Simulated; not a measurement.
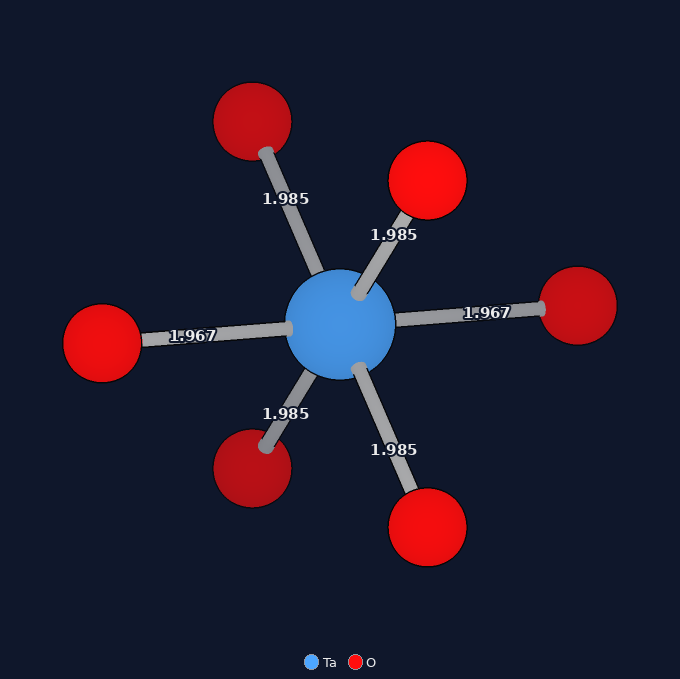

The surroundings of site Ta1 (at 0.000, 0.000, 0.000) in TaAlO4 in space group Cmmm, with bond lengths in Å.

Source of the atomic positions: the end point of a relaxation with the program, DFT r2SCAN, scalar-relativistic, plane waves, PAW.

```yaml
crystal:
  lattice:
    - [6.37940, 0.00000, 0.00000]
    - [0.00000, 6.49665, 0.00000]
    - [0.00000, 0.00000, 2.98704]
  atoms:
    - { symbol: Ta, position: [0.00000, 0.00000, 0.00000] }
    - { symbol: Al, position: [0.50000, 0.00000, 0.50000] }
    - { symbol: O, position: [0.69172, 0.00000, 0.00000] }
    - { symbol: O, position: [0.50000, 0.70135, 0.50000] }
    - { symbol: O, position: [0.50000, 0.29865, 0.50000] }
    - { symbol: O, position: [0.30828, 0.00000, 0.00000] }
    - { symbol: Ta, position: [0.50000, 0.50000, 0.00000] }
    - { symbol: Al, position: [0.00000, 0.50000, 0.50000] }
    - { symbol: O, position: [0.19172, 0.50000, 0.00000] }
    - { symbol: O, position: [0.00000, 0.20135, 0.50000] }
    - { symbol: O, position: [0.00000, 0.79865, 0.50000] }
    - { symbol: O, position: [0.80828, 0.50000, 0.00000] }
```

Bond valence s = exp((R0 − d)/b), R0 fitted to published crystal structures with b = 0.37 Å; R0 in Å: Ta5+–O 1.909.

Calculate the bond-valence sum of Ta1 from the bonds drawn.

2 × 0.855 + 4 × 0.814 = 4.97 v.u., against a formal valence of 5: a close match.

Further R0 (Å): Al3+–O 1.637.

And over the whole structure?

```json
{"site": "Ta1", "x, y, z": "0.000, 0.000, 0.000", "formal valence": "+5", "bond-valence sum": "5.11", "difference": "0.11"}
{"site": "Al1", "x, y, z": "0.500, 0.000, 0.500", "formal valence": "+3", "bond-valence sum": "2.76", "difference": "-0.24"}
{"site": "O1", "x, y, z": "0.692, 0.000, 0.000", "formal valence": "−2", "bond-valence sum": "1.82", "difference": "-0.18"}
{"site": "O2", "x, y, z": "0.500, 0.701, 0.500", "formal valence": "−2", "bond-valence sum": "2.11", "difference": "0.11"}
```

These sums include all anions within 5 Å. The global instability index (root mean square of the differences over all atoms) is 0.16 v.u.: moderate strain, common in real structures.

The r2SCAN cell relaxation behind this (6 atoms in its input) took 1.8 min of wall time on one thread (processor not recorded). The program was a development build.
